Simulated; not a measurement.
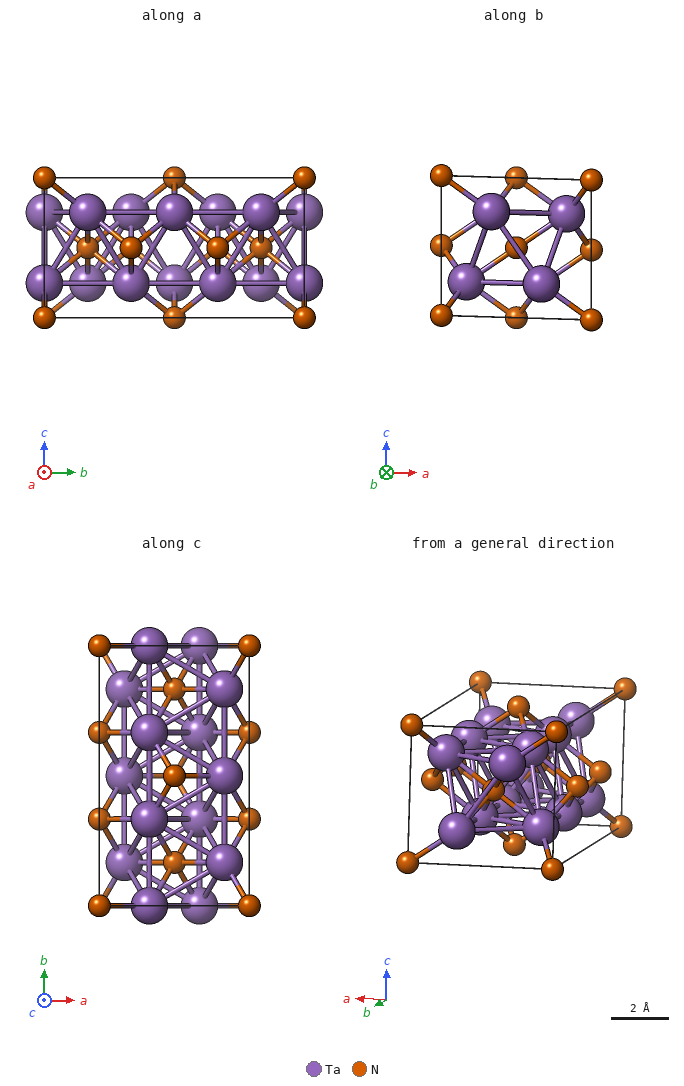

Ball-and-stick drawing of the structure, looking along the a axis, along the b axis, along the c axis and from a general direction. The wireframe shows the conventional unit cell.

Cell parameters: a = 5.29 Å, b = 9.16 Å, c = 4.93 Å, α = 90.00°, β = 91.72°, γ = 90.00°.

Determine the stoichiometry.

Ta₂N. The cell holds 12 Ta, 6 N, counting shared atoms by their share.

What kind of lattice is this?

Base-centred monoclinic.

Identify the space group.

C2/m (No. 12), with Ta on 8j, Ta on 4i, N on 4h and N on 2a.

The structure comes from a structure listed in the Materials Project. The cell was then strained or its atoms displaced on purpose. The program was used for an electronic-structure calculation on it.

The r2SCAN single point behind this (9 atoms in its input) took 3.9 min of wall time on 2 threads of Intel Xeon at 2.5 GHz (Skylake/Cascade Lake), with a peak memory of 1.9 GiB. The host was shared, so the time is rough. The program was a development build.
